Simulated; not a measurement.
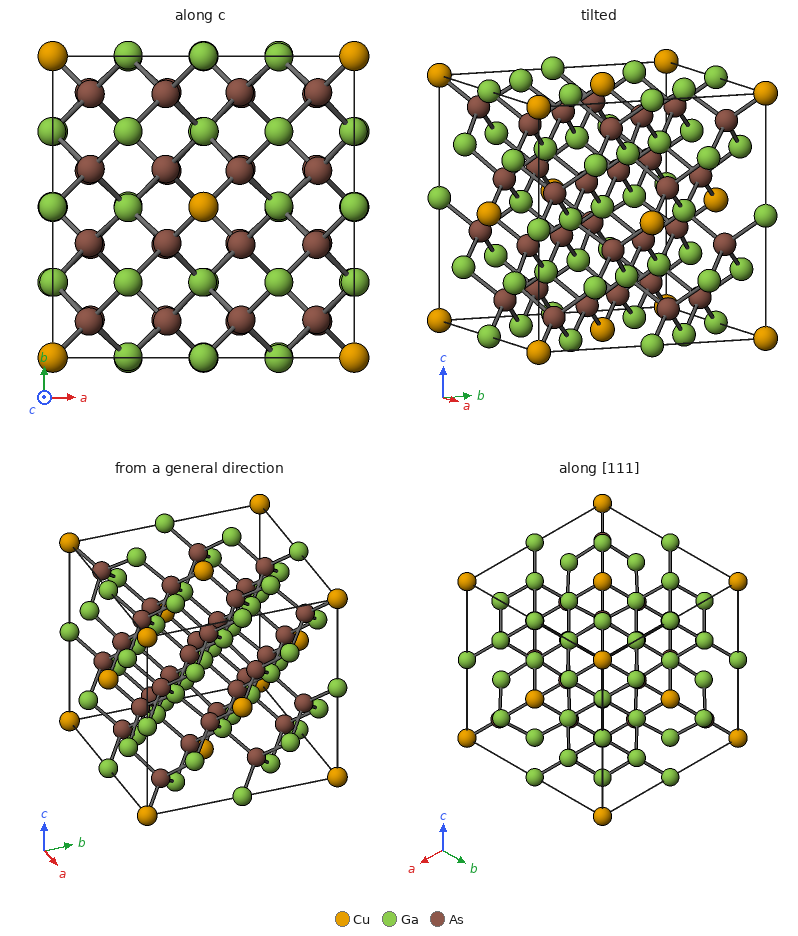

Ball-and-stick drawing of the structure, looking along the c axis, slightly off an axis, from a general direction and along [111]. Thin lines show the conventional unit cell, with boundary atoms drawn in all their periodic places.

Bonds are drawn for As–Cu up to 2.94 Å, As–Ga up to 3.08 Å (cut-off distances).

The composition is Ga$_{7}$CuAs$_{8}$.

> What is Ga bonded to?

Each Ga has four As in a tetrahedral arrangement.

> How far does the bonding extend?

The bonds build a three-dimensional framework.

It goes back to a structure listed in the Materials Project, repeated into a supercell with a point defect put in. The atoms were relaxed in a fixed cell with the program, DFT LDA, scalar-relativistic, plane waves, PAW.

Cost: the LDA relaxation behind this (16 atoms in its input) took 6 min on 4 threads of Intel Xeon Platinum 8259CL (Skylake/Cascade Lake), with a peak memory of 2 GiB. The host was shared, so the time is rough. The program was a development build.
